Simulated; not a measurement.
**SrCoO3: density, localisation and related maps**

```xyz
5
Lattice="3.8668 0.0000 0.0000 0.0000 3.8668 0.0000 0.0000 0.0000 3.8668" Properties=species:S:1:pos:R:3 pbc="T T T"
Sr    0.0000    0.0000    0.0000
Co    1.9334    1.9334    1.9334
O     1.9334    1.9334    0.0000
O     0.0000    1.9334    1.9334
O     1.9334    0.0000    1.9334
```

Space group Pm-3m; changed on purpose from its base cell (volume × 1.03); computed pressure about −4 GPa in this cell; spin-polarised.

Method: DFT PBE, scalar-relativistic, plane waves, PAW.

Core electrons are frozen (PAW), and the valence fields are smoothed inside the atomic spheres.

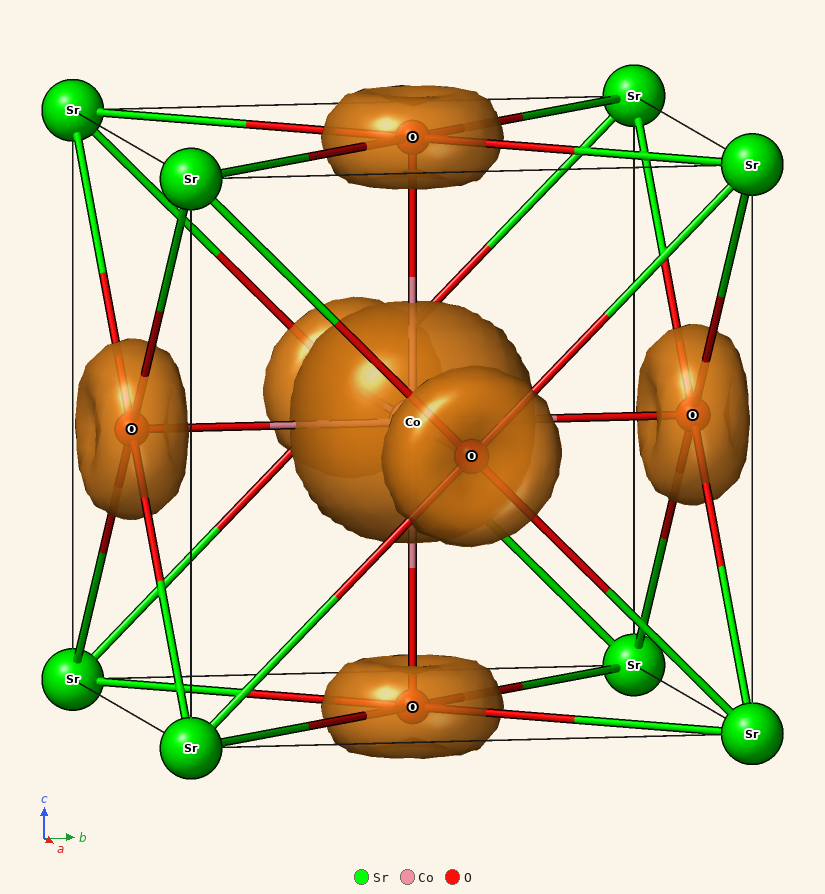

Figure 1. Isosurface of the spin density at +0.1 e/Å³ (orange), seen slightly off an axis. Sticks mark near contacts.

### Which atoms carry the moments, and with what signs?

The largest spin moments sit on Co: +1.8 μB in one cell of 5 atoms, with smaller moments on O (up to +0.17 μB): parallel main moments, as the calculation's own cell holds one site of this kind. The cell of the calculation (5 atoms) carries 2.5 μB of net spin moment.

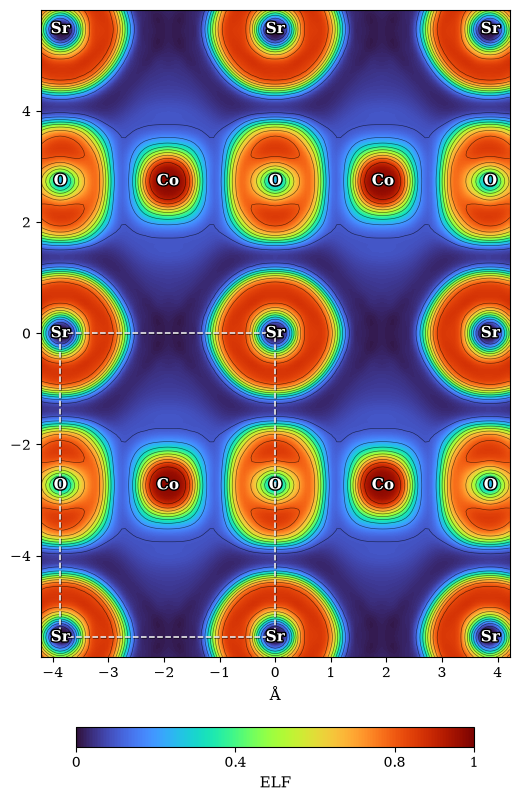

Figure 2. Electron localisation function on the (11̄0) plane of the conventional cell.

### Interpret the plot.

- The section cuts through Sr, Co and O sites.
- Co–O (1.93 Å): the ELF peaks at about 0.75 in the valence shell of O, 0.6 Å from its nucleus, and is about 0.20 at the midpoint; no localised pair shows between them.
- Sr–O (2.73 Å): the ELF is about 0.05 at the midpoint: no shared electron pair shows on this line.
- The features right at Sr and Co lie inside the PAW spheres, where the map follows smoothed inner orbitals and isn't to be read closely.

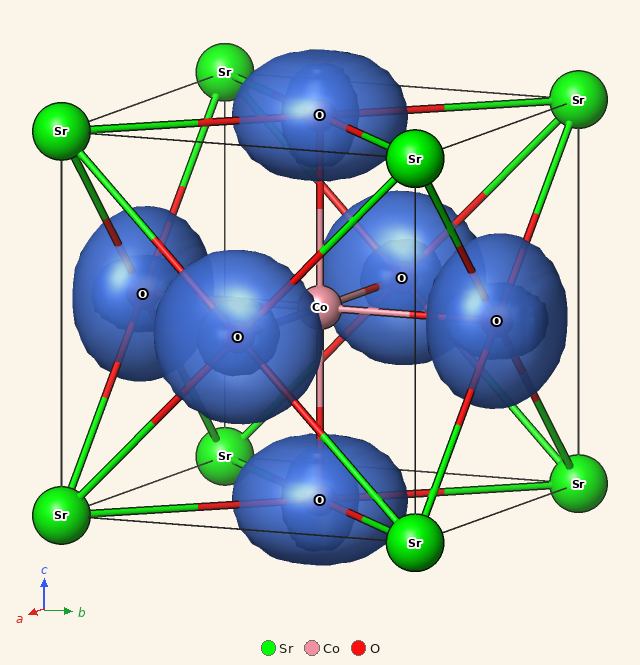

Figure 3. Isosurface of the ELF at 0.75 (blue), seen at an oblique angle. Only the valence region is drawn (cores and ρ < 0.01 e/Å³ removed). Sticks mark near contacts.

### Where are the electrons localised?

At this value the surface marks out three regions wrapped around O (the valence shell of each), counted in one cell of 5 atoms. Any copies at cell faces, edges or corners count once.

### Does the calculation give a band gap?

It has no gap at the Fermi level in this calculation; for some compounds with open d or f shells that is a failure of the functional, or of the magnetic order tried, and not a property.

The PBE single point behind this (5 atoms in its input) took 9.1 s (wall time) on one thread of Intel Xeon 6975P-C (Granite Rapids), with a peak memory of 0.49 GiB. The command was `dft run input.yaml --threads 1 --pin off --max-ram 2560MiB --backend cpu --events-out ev --progress --plain --runs-dir out`. The host was shared, and the program was a development build.
